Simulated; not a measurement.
```
Ta
1.0
     3.25179    0.00000   -0.00117
     0.00000    3.25179    0.00117
    -0.00122    0.00122    3.37062
Ta
2
Direct
  0.00000 0.00000 0.00000
  0.50000 0.50000 0.50000
```

Space group I4/mmm; computed pressure about 3 GPa in this cell; computed without spin polarisation.

The calculation used DFT r2SCAN, scalar-relativistic, plane waves, PAW.

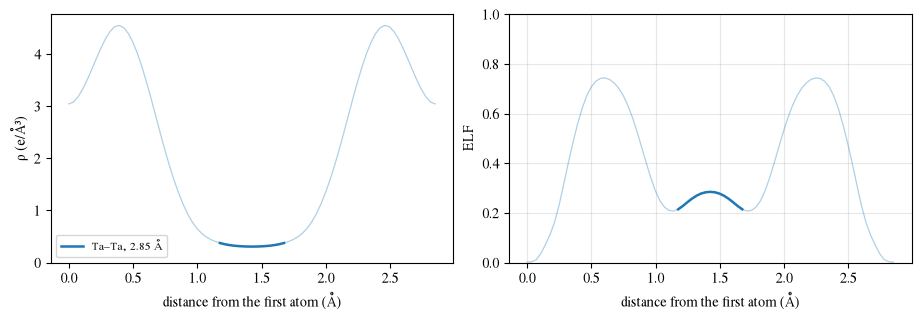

Ta. Valence pseudo-density and ELF along straight lines between neighbouring atoms. Thin, pale parts lie inside the atomic spheres.

The density is the valence pseudo-density of a PAW calculation; it isn't the true density close to the nuclei.

> What can be read from the curves?

Ta–Ta (2.85 Å): the density is about 0.31 e/Å³ at the midpoint; the ELF is about 0.30 at the midpoint; no shared electron pair shows on this line.

Cost: the r2SCAN cell relaxation behind this took 31 s on 2 threads of Intel Xeon 6975P-C (Granite Rapids), with a peak memory of 0.57 GiB. The host was shared with other jobs. The program was a development build.
